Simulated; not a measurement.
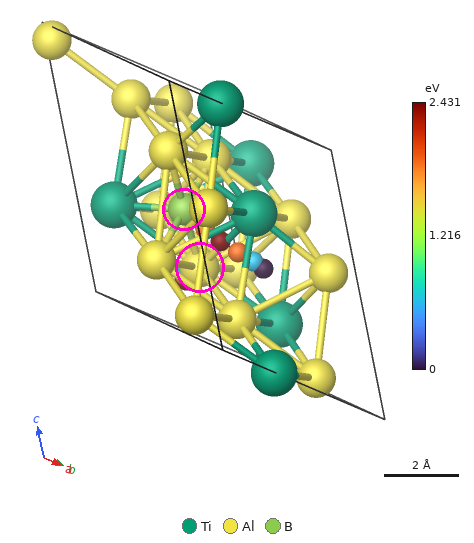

A search for the minimum-energy path of a defect cell of composition Ti5Al15B (21 atoms in the cell) by the nudged elastic band. Images are numbered from 0 (start) to 6 (end). The start is drawn whole; smaller spheres mark the moving atoms (Al, B) in the later images, joined by lines and coloured by the energy of the image relative to the start. The picture is a ball-and-stick view of the simulation cell (origin moved), seen from a free direction. The atoms that move most are ringed. Bonds to atoms that aren't drawn are left out.

The calculation used DFT PBE, scalar-relativistic, plane waves, PAW. Run with plane-wave cutoff 420 eV; k-point mesh 4 × 4 × 4; Gaussian smearing 0.1 eV; 5 movable images; climbing image.

Q: Describe the path and its energy.

A: The B atom travels furthest, 2.72 Å from end to end, along [2 3 −1], on a path that bends up to 0.14 Å away from the straight line. At the highest image its nearest neighbour (Al) is 1.92 Å away, against 2.04 Å at the start, and the surrounding atoms stand up to 0.62 Å off the mean of their end positions. The two ends have the same energy, and the highest point, image 3, lies 2.43 eV above the start. The band converged in 7 iterations, with a climbing image at the top.

Limits of the set-up: the periodic images lie only 7.5 Å apart, so the values are limited by the cell's size.

The run took 11 min on 4 threads of Oxide Virtual Turin-like Processor (Zen 5) (shared host), peak memory 3.5 GiB.
